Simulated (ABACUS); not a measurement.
## A series of single points on CdCl2

System: CdCl2 (3 atoms in the cell).
Method: Kohn-Sham DFT of a periodic cell, PBEsol, PseudoDojo NC SR 0.4.1 PBEsol standard, no spin polarisation (ABACUS 3.10.1).

The 7 runs differ only in the geometry, by an even scaling of the cell at fixed fractional positions. The structure derives from an entry of the Crystallography Open Database.

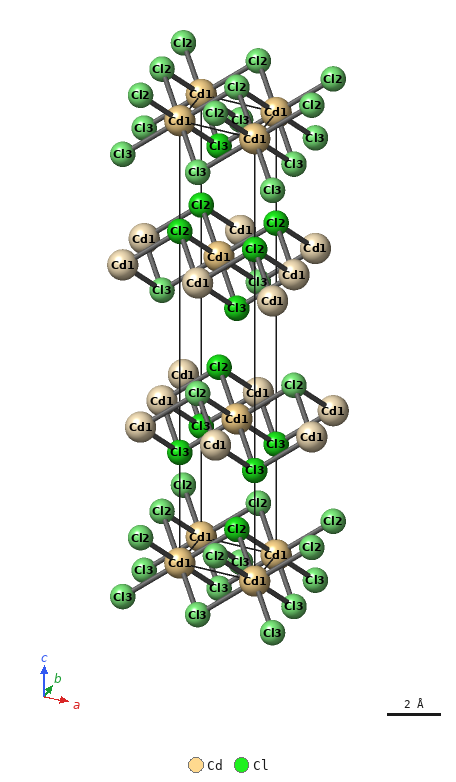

Figure 1. The structure of run 4 (ball-and-stick view of the cell 3 times as large as that of the calculation, set on its symmetry axes, seen slightly off an axis; neighbours outside the cell are drawn fainter; atoms are numbered from 1 in the order of the input). An atom can appear more than once, as a periodic image.

**The input of run 4**
```
INPUT_PARAMETERS
suffix              CdCl2
calculation         scf
basis_type          pw
pseudo_dir          ./
symmetry            1
dft_functional      pbesol
ecutwfc             103
pseudo_rcut         7
nspin               1
nbands              21
ks_solver           dav
smearing_method     fd
smearing_sigma      0.00367493
scf_thr             1e-08
scf_nmax            100
mixing_type         broyden
mixing_beta         0.7
cal_force           1
cal_stress          1
kpar                4
```

**File STRU of run 4**
```
ATOMIC_SPECIES
Cd 112.4140 Cd.upf
Cl 35.4500 Cl.upf

LATTICE_CONSTANT
1.8897261246

LATTICE_VECTORS
1.9250000000 1.1113992682 5.8200000000
-1.9250000000 1.1113992682 5.8200000000
0.0000000000 -2.2227985364 5.8200000000

ATOMIC_POSITIONS
Direct

Cd
0.0
1
0.0000000000 0.0000000000 0.0000000000 1 1 1

Cl
0.0
2
0.7500000000 0.7500000000 0.7500000000 1 1 1
0.2500000000 0.2500000000 0.2500000000 1 1 1
```

**File KPT of run 4**
```
K_POINTS
0
Gamma
8 8 8 0 0 0
```

Command:
```bash
OMP_NUM_THREADS=1 mpirun -np 4 abacus > log
```

Run 6 differs from it as follows:
```diff
-1.9250000000 1.1113992682 5.8200000000
--1.9250000000 1.1113992682 5.8200000000
-0.0000000000 -2.2227985364 5.8200000000
+1.9503318524 1.1260246200 5.8965877302
+-1.9503318524 1.1260246200 5.8965877302
+0.0000000000 -2.2520492400 5.8965877302
```

**Results, with one run withheld**

| run | volume per atom (Å³) | free energy per atom, from the lowest run given (meV) | pressure (GPa) | gap on the mesh (eV) |
| --- | --- | --- | --- | --- |
| 1 | 23.409 | 4.94 | 2.00 | 3.50 |
| 2 | 23.907 | 0.64 | 0.75 | 3.42 |
| 3 | 24.405 | 0.00 | −0.36 | 3.34 |
| 4 | 24.903 | 2.60 | −1.34 | 3.27 |
| 5 | 25.401 | 8.09 | −2.21 | 3.20 |
| 6 | 25.899 | ? | ? | ? |
| 7 | 26.397 | 26.41 | −3.66 | 3.07 |

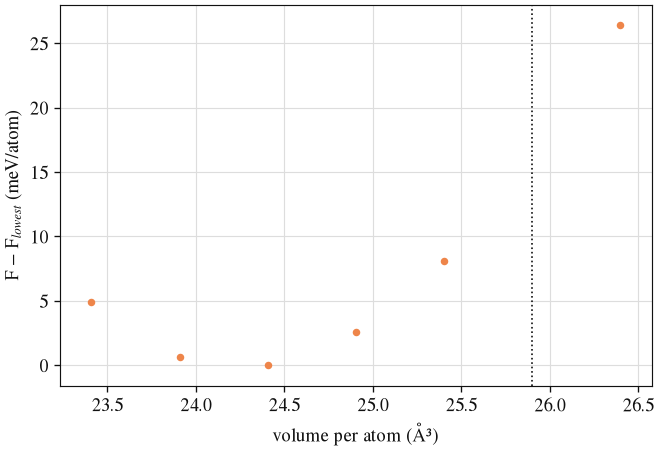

Figure 2. Free energy per atom of the runs given; the dotted line marks run 6.

Fit the runs given and predict run 6.

A cubic polynomial in V^(−2/3) (the Birch–Murnaghan form), fitted to the 6 runs given, misses them by under 0.01 meV per atom. With x = V^(−2/3) − 0.11789 Å⁻², it reads F = 1.2043 − 1850.4 x + 6.2014e+05 x² + 2.3055e+06 x³ (meV per atom). At run 6 it gives 16.12 meV per atom, and the run itself gives 16.12. The slope of the fit gives a pressure −dF/dV of −2.96 GPa there, and the run prints −2.98 GPa. The fit has its minimum at 24.247 Å³ per atom, where V d²F/dV² gives 52.8 GPa. Cell shape and fractional positions are held, so this is the stiffness under even scaling; the relaxed bulk modulus wasn't computed and can be far lower in a crystal of layers, chains or molecules like this one. The gap on the mesh goes, without turning, from 3.50 eV in run 1 to 3.07 eV in run 7; run 6 has 3.13 eV. These are gaps of this functional on this mesh, which can miss the band edges; they aren't the measured gap.

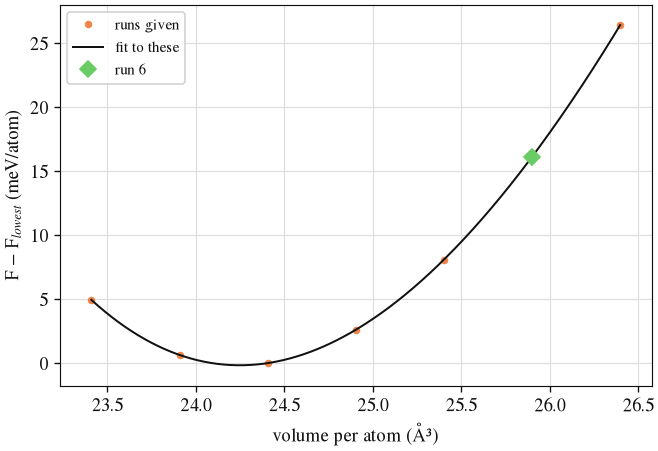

Figure 3. The fit and the withheld run.

**Some lines of the output (run 6)**
```
[...]
                             Volume (A^3) = 77.6977
 E_Fermi        0.3673094678         4.9975016908
 E_Fermi        0.4034510137         5.4892326504
 E_Fermi        0.3426780993         4.6623747297
 E_Fermi        0.3392765671         4.6160945098
 E_Fermi        0.3395029860         4.6191750973
 E_Fermi        0.3394829447         4.6189024219
 E_Fermi        0.3394961828         4.6190825352
 E_KS(sigma->0) -416.0847374299      -5661.1232798810
 E_Fermi        0.3394776371         4.6188302087
 final etot is -5661.1232799 eV
 EFERMI = 4.6188302087 eV
 TOTAL-PRESSURE: -29.805714 KBAR
 !FINAL_ETOT_IS -5661.1232798810251552 eV
```

Time and hardware: 7 timed runs behind this (PBEsol equation of state; inputs of 3 atoms) took 43 s to 4 min of wall time each (median 3.7 min), on 4 MPI ranks of AMD EPYC 9R45 (Zen 5). The hosts were shared with other jobs, which can slow a run.
